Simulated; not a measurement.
## In₄Ga₁₂N₁₅F: one change and its effect

System: In₄Ga₁₂N₁₅F (defect cell, 32 atoms in the cell, total charge +1).
Method of the first run: DFT PBE, scalar-relativistic, plane waves, PAW, spin-polarised.

The structure derives from a Materials Project entry. Text and figures count atoms from 1; the logs count them from 0 in places.

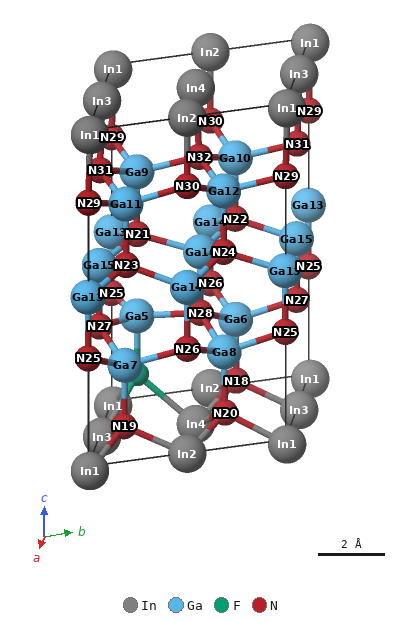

Fig. 1: The structure (ball-and-stick view of the cell of the calculation, seen at an oblique angle; atoms are numbered from 1 in the order of the input).

### Input, the first run
```yaml
crystal:
  lattice:
    - [6.611212, 0.0, 0.0]
    - [-3.305606, 5.725478, 0.0]
    - [0.0, 0.0, 10.825164]
  atoms:
    - { symbol: In, position: [0.0183230339, 0.009535202, 0.9886425732], spin: 0.2 }
    - { symbol: In, position: [0.0011714585, 0.5009565537, 0.9980555702] }
    - { symbol: In, position: [0.4929777521, 0.0092163624, 0.9886284929], spin: 0.2 }
    - { symbol: In, position: [0.4931088425, 0.484781728, 0.9886186992], spin: 0.2 }
    - { symbol: Ga, position: [0.3347258714, 0.1677757612, 0.3046271543], spin: 0.2 }
    - { symbol: Ga, position: [0.336536364, 0.6686526247, 0.2551148231] }
    - { symbol: Ga, position: [0.8336432378, 0.1657759837, 0.2550311268] }
    - { symbol: Ga, position: [0.8336412754, 0.66863797, 0.2550544283] }
    - { symbol: Ga, position: [0.3344196009, 0.1675486674, 0.7334230878] }
    - { symbol: Ga, position: [0.331830078, 0.6662941244, 0.7349400617] }
    - { symbol: Ga, position: [0.8359015773, 0.1702788125, 0.7348842438] }
    - { symbol: Ga, position: [0.8359295136, 0.6663592131, 0.7348955015] }
    - { symbol: Ga, position: [-0.0075728861, -0.003401622, 0.5018413488] }
    - { symbol: Ga, position: [0.0012901445, 0.5010301063, 0.4929111596] }
    - { symbol: Ga, position: [0.505710572, -0.0034213503, 0.5019358634] }
    - { symbol: Ga, position: [0.5057170698, 0.5099147171, 0.501966514] }
    - { symbol: F, position: [0.3357336355, 0.1685427875, 0.1312324325], spin: 0.2 }
    - { symbol: "N", position: [0.3427290339, 0.6717832896, 0.0737713785] }
    - { symbol: "N", position: [0.8305015652, 0.1593131071, 0.0736912189] }
    - { symbol: "N", position: [0.8305609138, 0.6719582684, 0.0737166914] }
    - { symbol: "N", position: [0.3345970449, 0.1676814897, 0.5480967682] }
    - { symbol: "N", position: [0.3304376399, 0.665610664, 0.5537903655] }
    - { symbol: "N", position: [0.8367048194, 0.1718392617, 0.5536900664] }
    - { symbol: "N", position: [0.8367159343, 0.6656385335, 0.5537114198] }
    - { symbol: "N", position: [-0.006035302, -0.0026241035, 0.3200152977] }
    - { symbol: "N", position: [0.0013081199, 0.5010428078, 0.3104246211] }
    - { symbol: "N", position: [0.5050401609, -0.0026724047, 0.3201551126] }
    - { symbol: "N", position: [0.5050611909, 0.5085403744, 0.3202039704] }
    - { symbol: "N", position: [-0.0010598788, -0.0001596187, 0.7841819981] }
    - { symbol: "N", position: [0.0011686257, 0.5009368108, 0.7945094567] }
    - { symbol: "N", position: [0.5023151097, -9.71266e-05, 0.7842210051] }
    - { symbol: "N", position: [0.5022978862, 0.5031100414, 0.7842312776] }
magnetization:
  spin_polarized: true
total_charge: 1
basis:
  ecutwfc: 420
  fft_grid_basis: typed
kpoints:
  mp_grid: { grid: [3, 3, 1] }
hamiltonian:
  xc: pbe
  pseudopotentials: { kind: paw }
scf:
  occupations: { method: gaussian, width: 0.05 }
output:
  forces: true
  stress: false
  eigenvalues: true
  bader: true
  write_density: true
  volumetric_format: npy
  populations: true
```

Launched with:
```bash
dft run input.yaml --threads 4 --pin off --max-ram 10240MiB --backend cpu --events-out ev --progress --plain --runs-dir out
```

Hardware: 4 threads of Arm Neoverse V2, 24 GiB of memory available, shared host.

### Output, shortened to warnings, some set-up lines, iterations and results (the first run)
```
Basis set: ecut = 420 eV, 8005 PW (Γ), exchange–correlation on 90×90×150 points (8 copies of the dense FFT grid, shifted against one another)
Symmetry: 1 space group operations
k-points: 5 of 9 (time reversal used)
Initial density: superposition of atomic densities (chi_scale 0.1, normalization cell, long waves kept (reshape's long-wave potential 0.92 eV rms))
[...]
SCF iter   1: F=—  HF=-74407.633243 eV  |F-HF|=—  |Δ(HF+E_count)|=         —  Δρ=1.15e-1 (↑1.15e-1 ↓1.13e-1)  dr2=3.50e2  dr2_m=1.65e-1  M=0.558 μB ∫|m|=0.574 μB  β_m=0.30  …
SCF iter   2: F=—  HF=-74381.181837 eV  |F-HF|=—  |Δ(HF+E_count)|=    2.65e1  Δρ=4.20e-2 (↑3.86e-2 ↓4.20e-2)  dr2=2.79e1  dr2_m=9.99e-2  M=0.388 μB ∫|m|=0.396 μB  β_m=0.30  …
SCF iter   3: F=—  HF=-74376.432264 eV  |F-HF|=—  |Δ(HF+E_count)|=    4.75e0  Δρ=2.43e-2 (↑2.24e-2 ↓2.43e-2)  dr2=1.10e1  dr2_m=4.84e-2  M=0.482 μB ∫|m|=0.487 μB  β_m=0.30  …
SCF iter   4: F=—  HF=-74373.954812 eV  |F-HF|=—  |Δ(HF+E_count)|=    2.48e0  Δρ=1.17e-2 (↑1.15e-2 ↓1.17e-2)  dr2=2.44e0  dr2_m=2.51e-2  M=0.526 μB ∫|m|=0.533 μB  β_m=0.30  …
SCF iter   5: F=—  HF=-74373.431638 eV  |F-HF|=—  |Δ(HF+E_count)|=   5.23e-1  Δρ=4.74e-3 (↑4.74e-3 ↓4.59e-3)  dr2=2.50e-1  dr2_m=1.47e-2  M=0.543 μB ∫|m|=0.553 μB  β_m=0.30  …
[... 6 lines ...]
SCF iter  12: F=—  HF=-74373.433245 eV  |F-HF|=—  |Δ(HF+E_count)|=   1.68e-6  Δρ=1.32e-5 (↑1.04e-5 ↓1.32e-5)  dr2=1.91e-6  dr2_m=4.71e-8  M=0.556 μB ∫|m|=0.599 μB  β_m=0.79  …
SCF iter  13: F=—  HF=-74373.433247 eV  |F-HF|=—  |Δ(HF+E_count)|=   1.79e-6  Δρ=5.90e-6 (↑5.90e-6 ↓5.19e-6)  dr2=6.02e-7  dr2_m=6.21e-9  M=0.556 μB ∫|m|=0.599 μB  β_m=0.80  …
SCF iter  14: F=—  HF=-74373.433248 eV  |F-HF|=—  |Δ(HF+E_count)|=   2.54e-7  Δρ=2.35e-6 (↑1.96e-6 ↓2.35e-6)  dr2=8.75e-8  dr2_m=6.15e-10  M=0.556 μB ∫|m|=0.599 μB  β_m=0.78  …
SCF iter  15: F=-74373.433248 eV  HF=-74373.433248 eV  |F-HF|=3.00e-9  |Δ(HF+E_count)|=   2.61e-8  Δρ=8.82e-7 (↑8.82e-7 ↓7.81e-7)  dr2=1.28e-8  dr2_m=4.59e-11  M=0.556 μB …
SCF 1 converged in 15 iterations: F = -74373.433248 eV  dr2 = 1.28e-8
SCF converged after 15 iterations
Magnetization: 0.5555 μB (144.7778 up, 144.2222 down)
Absolute magnetization: 0.6024 μB (∫|ρ↑−ρ↓|, with the PAW one-centre terms)
Spin contamination: 0.0011 ħ² per cell (⟨S²⟩ above its minimum at these occupations)
Per-site moments (μB) at R_I (Å): [(0.011956905767788874, 0.8846699165697502), (0.0002383163230224267, 0.8746651323151372), (0.01180421736358331, 0.8844160506069226), (0.011739981009252042, 0.8843005123767153), (0.0011834281558364818, 0.7742773395709363), (-4.759350306724253e-5, …
Free energy (F): -74373.433248 eV
Harris-Foulkes:  -74373.433248 eV  (|F-HF|=3.00e-9)
Internal energy: -74373.427358 eV  (E = F + TS)
E sigma→0 (E₀):  -74373.430303 eV
Entropy (-TS):   -0.005890 eV (-0.184 meV/atom)
Fermi energy:    9.700888 eV
--- Per-component energies (eV) ---
  E_band       = -222.666868
  E_kinetic    = 4500.020193
  E_local      = -29902.909725  (includes V_loc(G=0)·N_el)
  E_nonlocal   = 7377.718250
  E_hartree    = 13360.628014
  E_xc         = -2644.933560
  E_vxc        = -2310.363641  (∫ρ·V_xc dr)
  E_paw        = -42658.805758  (= ΣΔE_a)
  E_vpaw       = -6608.394398  (= ΣTr[D̂ρ^β])
  E_aug_tail   = 0.002339  (compensation charges beyond the density's cutoff)
  E_ewald      = -24405.147111
  E_smearing   = -0.005890  (= −TS)
  E_closure    = 0.000000  (closes the sum)
  E_deformation_potential = 17.102654  (in the stress; not in F)
  Σ components = -74373.433248   (vs F -74373.433248, Δ=0.00e0)
--- Forces (eV/Å), atoms counted from 1 ---
[...]
```

The second run used a changed input.

### The two runs side by side

| quantity | the first run | the second run |
| --- | --- | --- |
| outcome | converged | converged |
| free energy per atom (eV) | −2324.1698 | −2323.8560 |
| gap on the mesh (eV) | 0.00 | 0.60 |
| net moment of the cell (μB) | 0.56 | 0.00 |
| absolute moment of the cell (μB) | 0.60 | 0.00 |
| largest force (eV/Å) | 1.446 | 0.023 |
| SCF iterations | 15 | 14 |
| irreducible k-points | 5 | 5 |
| plane waves at Γ | 8005 | 8005 |
| wall time (shared host) | 2.2 min | 2.1 min |

Which change of the input explains these differences?

The change (lines with − go, lines with + come):
```diff
-total_charge: 1
```

The total energies belong to different systems, so their difference says nothing on which is more stable or more accurate. A gap of 0.60 eV opens on the mesh, where the first run has none. The net moment of the cell goes from 0.56 to 0.00 μB. The largest force goes from 1.446 to 0.023 eV/Å. A charged cell is computed with a uniform neutralising background, so its energy and pressure depend on the cell and aren't those of a real crystal. The SCF takes 14 iterations against 15.

### Output, shortened to warnings, some set-up lines, iterations and results (the second run)
```
WARN: the starting moments were not kept: the SCF closed with an absolute magnetisation of 5.0e-6 μB, where they sum to 1 μB in size (5 sites). That is at most 0.1 of that sum. Measured as dr2_m measures the in/out step, that magnetisation stands 1.0e-12 eV from none, at or under the dr2_threshold of 1.0e-7 eV: it is no larger than a step whose dr2_m would equal this threshold. The system may …
Basis set: ecut = 420 eV, 8005 PW (Γ), exchange–correlation on 90×90×150 points (8 copies of the dense FFT grid, shifted against one another)
Symmetry: 1 space group operations
k-points: 5 of 9 (time reversal used)
Initial density: superposition of atomic densities (chi_scale 0.1, normalization cell, long waves kept (reshape's long-wave potential 0.92 eV rms))
[...]
SCF iter   1: F=—  HF=-74394.733749 eV  |F-HF|=—  |Δ(HF+E_count)|=         —  Δρ=1.15e-1 (↑1.15e-1 ↓1.11e-1)  dr2=3.48e2  dr2_m=1.86e-1  M=0.000 μB ∫|m|=0.174 μB  β_m=0.30  …
SCF iter   2: F=—  HF=-74368.840996 eV  |F-HF|=—  |Δ(HF+E_count)|=    2.59e1  Δρ=4.65e-2 (↑4.18e-2 ↓4.65e-2)  dr2=1.99e1  dr2_m=1.03e-1  M=0.000 μB ∫|m|=0.059 μB  β_m=0.30  …
SCF iter   3: F=—  HF=-74364.961219 eV  |F-HF|=—  |Δ(HF+E_count)|=    3.88e0  Δρ=2.66e-2 (↑2.35e-2 ↓2.66e-2)  dr2=6.83e0  dr2_m=5.09e-2  M=0.000 μB ∫|m|=0.047 μB  β_m=0.30  …
SCF iter   4: F=—  HF=-74363.637207 eV  |F-HF|=—  |Δ(HF+E_count)|=    1.32e0  Δρ=1.27e-2 (↑1.27e-2 ↓1.16e-2)  dr2=1.48e0  dr2_m=2.54e-2  M=0.000 μB ∫|m|=0.039 μB  β_m=0.30  …
SCF iter   5: F=—  HF=-74363.426582 eV  |F-HF|=—  |Δ(HF+E_count)|=   2.11e-1  Δρ=6.47e-3 (↑5.14e-3 ↓6.47e-3)  dr2=3.13e-1  dr2_m=1.31e-2  M=0.000 μB ∫|m|=0.028 μB  β_m=0.30  …
[... 5 lines ...]
SCF iter  11: F=—  HF=-74363.393050 eV  |F-HF|=—  |Δ(HF+E_count)|=   4.79e-4  Δρ=1.39e-5 (↑1.34e-5 ↓1.39e-5)  dr2=2.71e-6  dr2_m=3.56e-8  M=0.000 μB ∫|m|=0.000 μB  β_m=0.75  …
SCF iter  12: F=—  HF=-74363.393050 eV  |F-HF|=—  |Δ(HF+E_count)|=   6.88e-7  Δρ=5.57e-6 (↑5.57e-6 ↓4.92e-6)  dr2=4.34e-7  dr2_m=1.07e-8  M=0.000 μB ∫|m|=0.000 μB  β_m=0.82  …
SCF iter  13: F=—  HF=-74363.393051 eV  |F-HF|=—  |Δ(HF+E_count)|=   3.37e-7  Δρ=2.17e-6 (↑2.17e-6 ↓2.10e-6)  dr2=8.46e-8  dr2_m=6.61e-10  M=0.000 μB ∫|m|=0.000 μB  β_m=0.79  …
SCF iter  14: F=-74363.393051 eV  HF=-74363.393051 eV  |F-HF|=1.37e-9  |Δ(HF+E_count)|=   2.89e-8  Δρ=7.41e-7 (↑7.18e-7 ↓7.41e-7)  dr2=9.39e-9  dr2_m=4.29e-12  M=0.000 μB …
SCF 1 converged in 14 iterations: F = -74363.393051 eV  dr2 = 9.39e-9
WARN: the starting moments were not kept: the SCF closed with an absolute magnetisation of 5.0e-6 μB, where they sum to 1 μB in size (5 sites). That is at most 0.1 of that sum. Measured as dr2_m measures the in/out step, that magnetisation stands 1.0e-12 eV from none, at or under the dr2_threshold …
SCF converged after 14 iterations
Magnetization: 0.0000 μB (145.0000 up, 145.0000 down)
Absolute magnetization: 0.0000 μB (∫|ρ↑−ρ↓|, with the PAW one-centre terms)
Spin contamination: 0.0000 ħ² per cell (⟨S²⟩ above its minimum at these occupations)
[...]
```

For the first run: The k-point mesh may be coarse for a cell of this size, so the results may not be converged. For the second run: Warnings: starting moments were lost or changed.
